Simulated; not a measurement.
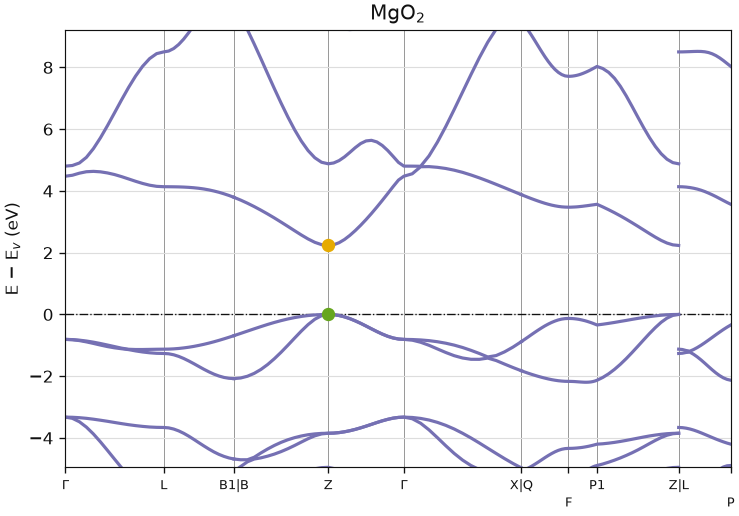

Write a caption that states what the plot shows.

Band structure of MgO₂, space group R-3m (No. 166), 3 atoms in the primitive cell (a = 3.210 Å, c = 10.482 Å (hexagonal axes)). Computed with an electronic-structure code: PBEsol, built-in PAW, no spin polarisation, no spin-orbit coupling, 10×10×10 k mesh, 420 eV cutoff, Fermi-Dirac smearing of 0.05 eV. Energies are counted from the top of the valence band.

The bands leave a gap. The gap along this path is 2.23 eV and direct: both edges lie at Z. Two bands meet at the valence-band top at Z: it is doubly degenerate (spin aside). The top valence band spans 1.4 eV and the lowest conduction band 2.6 eV. The direct gaps are 5.29 eV at Γ, 3.91 eV at P and 3.91 eV at P1.

The PAW data sets were made with another functional. LDA, GGA and most meta-GGA functionals understate gaps. The cell is at −5 GPa in this functional. The cell comes from a database of computed structures, and whether it is the stable form of this composition wasn't checked. In reduced coordinates of the cell that was run, L is (0.5, 0, 0), B1 is (0.5, 0.214, −0.214), B is (0.786, 0.5, 0.214), Z is (0.5, 0.5, 0.5), X is (0.357, 0, −0.357), Q is (0.643, 0.357, 0), F is (0.5, 0.5, 0), P1 is (0.643, 0.643, 0.214) and P is (0.786, 0.357, 0.357).

A run of the PBEsol band structure behind this (3 atoms in its input) took 3.8 s of wall time on one thread of Intel Xeon at 2.3 GHz, with a peak memory of 0.36 GiB. Launch command: `dft run input.yaml --threads 1 --pin off --max-ram 3584MiB --backend cpu --events-out ev --progress --plain --runs-dir out`. The host was shared, so the time is rough. The program was a development build.
